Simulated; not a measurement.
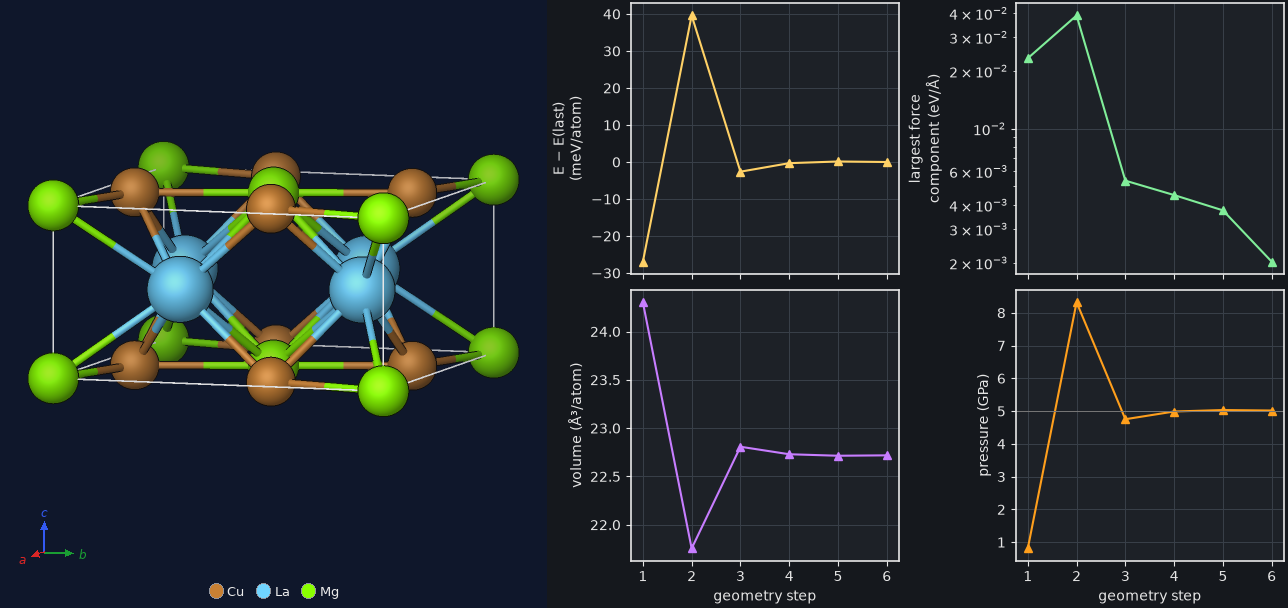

Beside the plot: the structure at the start.

History of a geometry optimisation. The run: La$_{2}$MgCu$_{2}$ (P4/mbm, 10 atoms in the cell), by the program, DFT, PAW plane waves, r2SCAN; cutoff 500 eV, 4×4×8 k-mesh, Fermi–Dirac smearing of 0.1 eV. Atoms and cell relax. A closing SCF on a freshly chosen basis isn't drawn.

The optimisation met its thresholds at geometry 6, counting the start as the first. The energy of the last step lies about 27 meV/atom above the first, with a rise at steps 2 and 4. The target is 5 GPa, so the enthalpy and not the energy is minimised. The largest force component goes from about 0.023 eV/Å at the start to 2 × 10⁻³ eV/Å at the end, with a peak of 0.039 eV/Å at step 2. The volume shrinks from 24.3 to 22.7 Å³ per atom (−7 %), overshooting to 21.8 at step 2, as the pressure goes from 0.81 GPa to about 5 GPa.

Run time: the run behind this (10 atoms in its input) took 8.4 min of wall time on 2 threads of Arm Neoverse V1. The host was shared with other jobs. The program was a development build.
